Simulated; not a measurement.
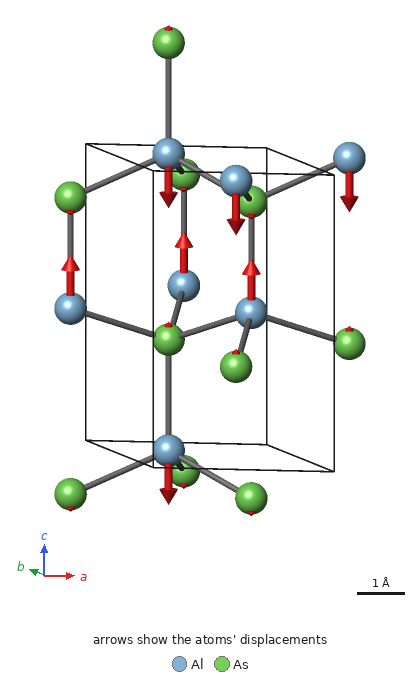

Lattice vibrations of solid AlAs relaxed at 5 GPa, space group P6₃mc (No. 186), at the zone centre. The optical levels lie at 63 (×2), 217, 362 (×2), 368, 371 (×2), 377 cm⁻¹. One mode is drawn. Displacements are drawn as red arrows; their common scale and sign are arbitrary. Style: ball-and-stick. Shown: the cell of the calculation, slightly off an axis.

Level of theory: DFT PBE, scalar-relativistic, plane waves, PAW. (plane-wave cutoff 420 eV; k-point mesh 12 × 12 × 4; occupations fixed; target pressure 5 GPa; no spin polarisation)

Frequencies are those without the non-analytic (LO–TO) term.

### Which of these frequencies is the drawn mode's?

The level at 377 cm⁻¹. This is the B₁ mode, the highest optical level, silent by symmetry (neither infrared- nor Raman-active). All motion is along c; atoms of one kind move against one another, with no net shift of any sublattice; it stretches the shortest Al–As bonds (2.43 Å); the kinetic energy is shared as Al 96 %, As 4 %.

Run time: the PBE phonon run behind this needed 6.7 min of wall time on one thread of Arm Neoverse V1, with a peak memory of 1.6 GiB. Launch command: `dft run input.yaml --threads 1 --pin off --max-ram 3072MiB --backend cpu --events-out ev --progress --plain --runs-dir out`. The host was shared with other jobs. The program was a development build.
